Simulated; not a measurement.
# Two runs on GeSe$_{2}$

System: GeSe$_{2}$ (I-42d, 12 atoms in the cell).
Method of run 1: DFT PBE, scalar-relativistic, plane waves, PAW, no spin polarisation.

The structure derives from a Materials Project entry. Text and figures count atoms from 1; the logs count them from 0 in places.

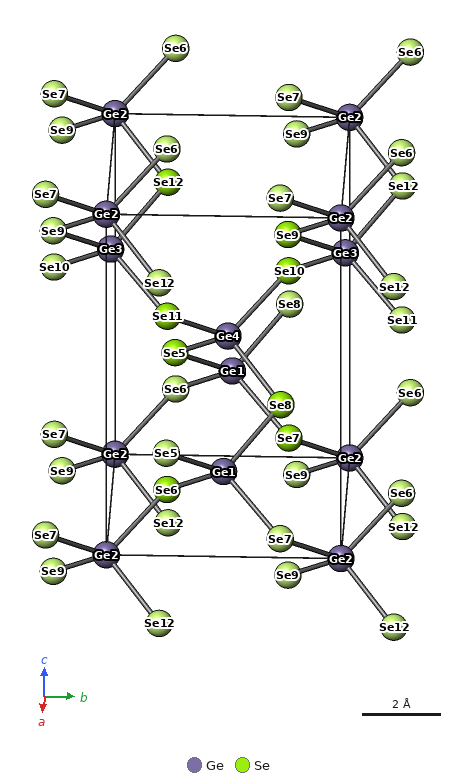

The input geometry (ball-and-stick view of the cell of the calculation, seen at an oblique angle; neighbours outside the cell are drawn fainter; atoms are numbered from 1 in the order of the input).

### Input file, run 1
```yaml
crystal:
  lattice:
    - [6.0424239735, 0.0, 0.0]
    - [0.0, 6.0424239735, 0.0]
    - [0.0, 0.0, 9.7028459264]
  atoms:
    - { symbol: Ge, position: [0.0, 0.5, 0.25] }
    - { symbol: Ge, position: [0.0, 0.0, 0.0] }
    - { symbol: Ge, position: [0.5, 0.0, 0.75] }
    - { symbol: Ge, position: [0.5, 0.5, 0.5] }
    - { symbol: Se, position: [0.25, 0.2650250779, 0.375] }
    - { symbol: Se, position: [0.7650250779, 0.25, 0.125] }
    - { symbol: Se, position: [0.2349749221, 0.75, 0.125] }
    - { symbol: Se, position: [0.75, 0.7349749221, 0.375] }
    - { symbol: Se, position: [0.75, 0.7650250779, 0.875] }
    - { symbol: Se, position: [0.2650250779, 0.75, 0.625] }
    - { symbol: Se, position: [0.7349749221, 0.25, 0.625] }
    - { symbol: Se, position: [0.25, 0.2349749221, 0.875] }
basis:
  ecutwfc: 420
kpoints:
  mp_grid: { grid: [6, 6, 4] }
hamiltonian:
  xc: pbe
scf:
  occupations: { method: gaussian, width: 0.02 }
output:
  forces: true
  stress: true
  eigenvalues: true
```

Command:
```bash
dft run input.yaml --threads 1 --pin off --max-ram 2560MiB --backend cpu --events-out ev --progress --plain --runs-dir out
```

Hardware: 1 thread of Intel Xeon @ 2.50GHz (Skylake/Cascade Lake), 189 GiB of memory available, shared host.

### Output, shortened to warnings, some set-up lines, iterations and results (run 1)
```
Basis set: ecut = 420 eV, 6917 PW (Γ), exchange–correlation on 90×90×144 points (8 copies of the dense FFT grid, shifted against one another)
Symmetry: 16 space group operations
k-points: 30 of 144 (time reversal used)
Initial density: superposition of atomic densities (neutral atoms: chi_scale 0, normalization atom), corrected by the library's trained network
[...]
SCF iter   1: F=—  HF=-60935.662275 eV  |F-HF|=—  |Δ(HF+E_count)|=         —  Δρ=1.06e-3  dr2=3.55e-3  ethr=1.77e-3  ⟨swp⟩=6.0  Hψ=11943  notcnv=0  defer=30
SCF iter   2: F=—  HF=-60935.660974 eV  |F-HF|=—  |Δ(HF+E_count)|=   1.30e-3  Δρ=6.56e-4  dr2=9.74e-4  ethr=1.93e-6  ⟨swp⟩=2.0  Hψ=5536  notcnv=0  defer=432
SCF iter   3: F=—  HF=-60935.661461 eV  |F-HF|=—  |Δ(HF+E_count)|=   4.87e-4  Δρ=2.70e-4  dr2=1.91e-4  ethr=5.29e-7  ⟨swp⟩=2.0  Hψ=4456  notcnv=0  defer=282
SCF iter   4: F=—  HF=-60935.661809 eV  |F-HF|=—  |Δ(HF+E_count)|=   3.47e-4  Δρ=8.43e-5  dr2=2.30e-5  ethr=1.04e-7  ⟨swp⟩=2.0  Hψ=3856  notcnv=0  defer=282
SCF iter   5: F=—  HF=-60935.661862 eV  |F-HF|=—  |Δ(HF+E_count)|=   5.31e-5  Δρ=3.09e-5  dr2=2.64e-6  ethr=1.25e-8  ⟨swp⟩=2.0  Hψ=4456  notcnv=0  defer=282
SCF iter   6: F=—  HF=-60935.661861 eV  |F-HF|=—  |Δ(HF+E_count)|=   3.27e-7  Δρ=9.54e-6  dr2=3.81e-7  ethr=1.43e-9  ⟨swp⟩=2.0  Hψ=5656  notcnv=0  defer=282
SCF iter   7: F=-60935.661862 eV  HF=-60935.661861 eV  |F-HF|=6.69e-8  |Δ(HF+E_count)|=   1.61e-7  Δρ=3.00e-6  dr2=3.97e-8  ethr=5.43e-11  ⟨swp⟩=8.7  Hψ=13744  notcnv=0
SCF 1 converged in 7 iterations: F = -60935.661862 eV  dr2 = 3.97e-8
SCF converged after 7 iterations
Free energy (F): -60935.661862 eV
Harris-Foulkes:  -60935.661861 eV  (|F-HF|=6.69e-8)
Internal energy: -60935.661862 eV  (E = F + TS)
E sigma→0 (E₀):  -60935.661862 eV
Fermi energy:    5.747494 eV
--- Per-component energies (eV) ---
  E_band       = -4169.816462
  E_kinetic    = 1382.077161
  E_local      = -33444.181829  (includes V_loc(G=0)·N_el)
  E_nonlocal   = -3086.411371
  E_hartree    = 15760.291932
  E_xc         = -1129.354297
  E_vxc        = -1034.678924  (∫ρ·V_xc dr)
  E_paw        = -23374.126670  (= ΣΔE_a)
  E_vpaw       = 492.783148  (= ΣTr[D̂ρ^β])
  E_aug_tail   = -0.003367  (compensation charges beyond the density's cutoff)
  E_ewald      = -17043.953420
  E_smearing   = -0.000000  (= −TS)
  E_closure    = -0.000000  (closes the sum)
  Σ components = -60935.661862   (vs F -60935.661862, Δ=0.00e0)
--- Forces (eV/Å), atoms counted from 1 ---
  atom   1  Ge     0.00000000     0.00000000    -0.00000000
  atom   2  Ge     0.00000000     0.00000000     0.00000000
  atom   3  Ge     0.00000000     0.00000000    -0.00000000
  atom   4  Ge     0.00000000     0.00000000     0.00000000
  atom   5  Se     0.00000000     0.00361052    -0.00000000
  atom   6  Se     0.00361052     0.00000000     0.00000000
  atom   7  Se    -0.00361052     0.00000000    -0.00000000
  atom   8  Se     0.00000000    -0.00361052     0.00000000
  atom   9  Se     0.00000000     0.00361052    -0.00000000
  atom  10  Se     0.00361052     0.00000000     0.00000000
  atom  11  Se    -0.00361052     0.00000000    -0.00000000
  atom  12  Se     0.00000000    -0.00361052     0.00000000
  max |Σ_I F_I| component: 3.47e-17 eV/Å
--- Stress (GPa, compression-positive) ---
        0.026779       0.000000       0.000000
        0.000000       0.026779      -0.000000
        0.000000      -0.000000      -0.043266
  P = ⅓ Tr σ = 0.0034 GPa (0.034 kbar)
```

The input of run 2 differs as follows (lines with − go, lines with + come):
```diff
+  ecutrho_ratio: 4
+magnetization:
+  spin_polarized: true
```

How does run 2 compare with run 1?

The energy is the same within 0.01 meV per atom. With spin allowed, the absolute moment of the cell comes to 0.00 μB. No starting moments were typed, and not all magnetic orders were tried. The SCF takes 12 iterations against 7. On the same kind of shared host run 2 took about 2.4 times as long. The two runs start from different initial densities, which also moves the count.

### Output, shortened to warnings, some set-up lines, iterations and results (run 2)
```
Basis set: ecut = 420 eV, 6917 PW (Γ), exchange–correlation on 90×90×144 points (8 copies of the dense FFT grid, shifted against one another)
Symmetry: 16 space group operations
k-points: 30 of 144 (time reversal used)
Initial density: superposition of atomic densities (chi_scale 0.1, normalization cell, long waves kept (reshape's long-wave potential 0.03 eV rms))
[...]
SCF iter   1: F=—  HF=-60936.880762 eV  |F-HF|=—  |Δ(HF+E_count)|=         —  Δρ=1.75e-2 (↑1.75e-2 ↓1.75e-2)  dr2=4.27e0  dr2_m=0.00e0  M=0.000 μB ∫|m|=0.000 μB  β_m=0.30  …
SCF iter   2: F=—  HF=-60936.157431 eV  |F-HF|=—  |Δ(HF+E_count)|=   7.23e-1  Δρ=1.21e-2 (↑1.21e-2 ↓1.21e-2)  dr2=1.82e0  dr2_m=0.00e0  M=0.000 μB ∫|m|=0.000 μB  β_m=0.57  …
SCF iter   3: F=—  HF=-60926.811510 eV  |F-HF|=—  |Δ(HF+E_count)|=    9.35e0  Δρ=1.99e-2 (↑1.78e-2 ↓1.99e-2)  dr2=1.37e0  dr2_m=9.53e-1  M=7.368 μB ∫|m|=7.633 μB  …
SCF iter   4: F=—  HF=-60934.618272 eV  |F-HF|=—  |Δ(HF+E_count)|=         —  Δρ=1.67e-2 (↑1.64e-2 ↓1.67e-2)  dr2=1.08e-1  dr2_m=8.60e-1  M=0.000 μB ∫|m|=0.662 μB  β_m=0.57  …
SCF iter   5: F=—  HF=-60935.437878 eV  |F-HF|=—  |Δ(HF+E_count)|=   8.20e-1  Δρ=7.72e-3 (↑7.18e-3 ↓7.72e-3)  dr2=2.95e-2  dr2_m=1.74e-1  M=0.000 μB ∫|m|=0.377 μB  β_m=0.78  …
SCF iter   6: F=—  HF=-60935.663552 eV  |F-HF|=—  |Δ(HF+E_count)|=   2.26e-1  Δρ=9.56e-4 (↑9.56e-4 ↓6.47e-4)  dr2=6.73e-3  dr2_m=8.98e-4  M=0.000 μB ∫|m|=0.077 μB  β_m=0.69  …
SCF iter   7: F=—  HF=-60935.660703 eV  |F-HF|=—  |Δ(HF+E_count)|=         —  Δρ=2.21e-4 (↑2.21e-4 ↓2.21e-4)  dr2=9.39e-4  dr2_m=0.00e0  M=0.000 μB ∫|m|=0.000 μB  β_m=0.69  …
SCF iter   8: F=—  HF=-60935.661392 eV  |F-HF|=—  |Δ(HF+E_count)|=   6.89e-4  Δρ=1.24e-4 (↑1.24e-4 ↓1.24e-4)  dr2=3.12e-4  dr2_m=0.00e0  M=0.000 μB ∫|m|=0.000 μB  β_m=0.84  …
SCF iter   9: F=—  HF=-60935.661799 eV  |F-HF|=—  |Δ(HF+E_count)|=   4.07e-4  Δρ=6.60e-5 (↑6.60e-5 ↓6.60e-5)  dr2=8.17e-5  dr2_m=0.00e0  M=0.000 μB ∫|m|=0.000 μB  β_m=0.77  …
SCF iter  10: F=—  HF=-60935.661858 eV  |F-HF|=—  |Δ(HF+E_count)|=   5.97e-5  Δρ=8.84e-6 (↑8.84e-6 ↓8.84e-6)  dr2=1.00e-6  dr2_m=0.00e0  M=0.000 μB ∫|m|=0.000 μB  β_m=0.88  …
SCF iter  11: F=—  HF=-60935.661862 eV  |F-HF|=—  |Δ(HF+E_count)|=   3.30e-6  Δρ=1.96e-6 (↑1.96e-6 ↓1.96e-6)  dr2=6.61e-8  dr2_m=0.00e0  M=0.000 μB ∫|m|=0.000 μB  β_m=0.74  …
SCF iter  12: F=-60935.661862 eV  HF=-60935.661862 eV  |F-HF|=2.61e-8  |Δ(HF+E_count)|=   2.47e-8  Δρ=8.30e-7 (↑8.30e-7 ↓8.30e-7)  dr2=1.00e-8  dr2_m=0.00e0  M=0.000 μB …
SCF 1 converged in 12 iterations: F = -60935.661862 eV  dr2 = 1.00e-8
SCF converged after 12 iterations
Magnetization: 0.0000 μB (92.0000 up, 92.0000 down)
Absolute magnetization: 0.0000 μB (∫|ρ↑−ρ↓|)
Spin contamination: 0.0000 ħ² per cell (⟨S²⟩ above its minimum at these occupations)
Per-site moments (μB) at R_I (Å): [(0.0, 0.9907587916503102), (0.0, 0.9907587916503102), (0.0, 0.9907587916503101), (0.0, 0.9907587916503104), (0.0, 0.9907587916503102), (0.0, 0.9907587916503104), (0.0, 0.9907587916503102), (0.0, 0.9907587916503104), (0.0, 0.9907587916503104), (0.0, …
Free energy (F): -60935.661862 eV
Harris-Foulkes:  -60935.661862 eV  (|F-HF|=2.61e-8)
Internal energy: -60935.661862 eV  (E = F + TS)
E sigma→0 (E₀):  -60935.661862 eV
Fermi energy:    5.747467 eV
--- Per-component energies (eV) ---
  E_band       = -4169.832689
  E_kinetic    = 1382.077505
  E_local      = -33444.189001  (includes V_loc(G=0)·N_el)
  E_nonlocal   = -3086.415936
  E_hartree    = 15760.298157
  E_xc         = -1129.354558
  E_vxc        = -1034.679188  (∫ρ·V_xc dr)
  E_paw        = -23374.121241  (= ΣΔE_a)
  E_vpaw       = 492.780815  (= ΣTr[D̂ρ^β])
  E_aug_tail   = -0.003367  (compensation charges beyond the density's cutoff)
  E_ewald      = -17043.953420
  E_smearing   = -0.000000  (= −TS)
  E_closure    = 0.000000  (closes the sum)
  Σ components = -60935.661862   (vs F -60935.661862, Δ=0.00e0)
--- Forces (eV/Å), atoms counted from 1 ---
  atom   1  Ge     0.00000000     0.00000000    -0.00000000
  atom   2  Ge     0.00000000     0.00000000    -0.00000000
  atom   3  Ge     0.00000000     0.00000000    -0.00000000
  atom   4  Ge     0.00000000    -0.00000000    -0.00000000
  atom   5  Se     0.00000000     0.00362360    -0.00000000
  atom   6  Se     0.00362360     0.00000000     0.00000000
  atom   7  Se    -0.00362360     0.00000000    -0.00000000
  atom   8  Se     0.00000000    -0.00362360     0.00000000
  atom   9  Se     0.00000000     0.00362360    -0.00000000
  atom  10  Se     0.00362360     0.00000000     0.00000000
  atom  11  Se    -0.00362360     0.00000000    -0.00000000
  atom  12  Se     0.00000000    -0.00362360     0.00000000
  max |Σ_I F_I| component: 3.51e-17 eV/Å
--- Stress (GPa, compression-positive) ---
        0.026811       0.000000       0.000000
        0.000000       0.026811      -0.000000
        0.000000      -0.000000      -0.043352
  P = ⅓ Tr σ = 0.0034 GPa (0.034 kbar)
```

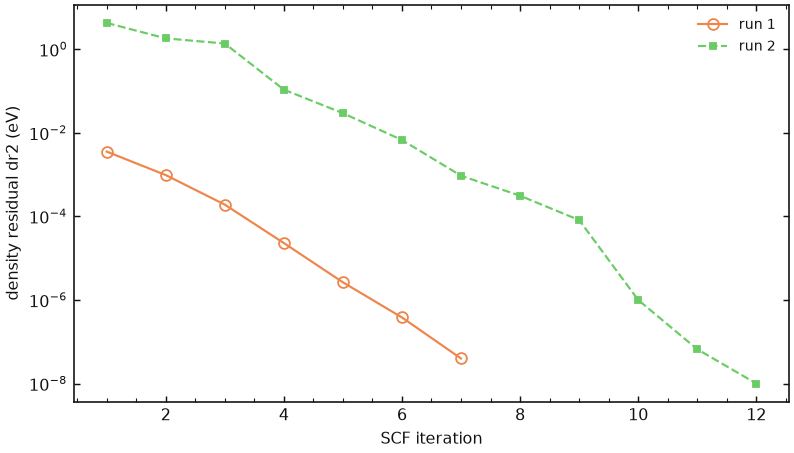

Convergence of the two runs: density residual dr2 against the SCF iteration. Run 1 takes 7 iterations in all, and run 2 takes 12.

### The two runs side by side

```csv
quantity,run 1,run 2
outcome,converged,converged
free energy per atom (eV),−5077.9718,−5077.9718
gap on the mesh (eV),1.63,1.63
pressure (GPa),0.00,0.00
largest force (eV/Å),0.004,0.004
SCF iterations,7,12
irreducible k-points,30,30
plane waves at Γ,6917,6917
net moment of the cell (μB),–,0.00
absolute moment of the cell (μB),–,0.00
wall time (shared host),2 min,4.7 min
```

For run 2: Warnings: spin is on but no starting moments are given.
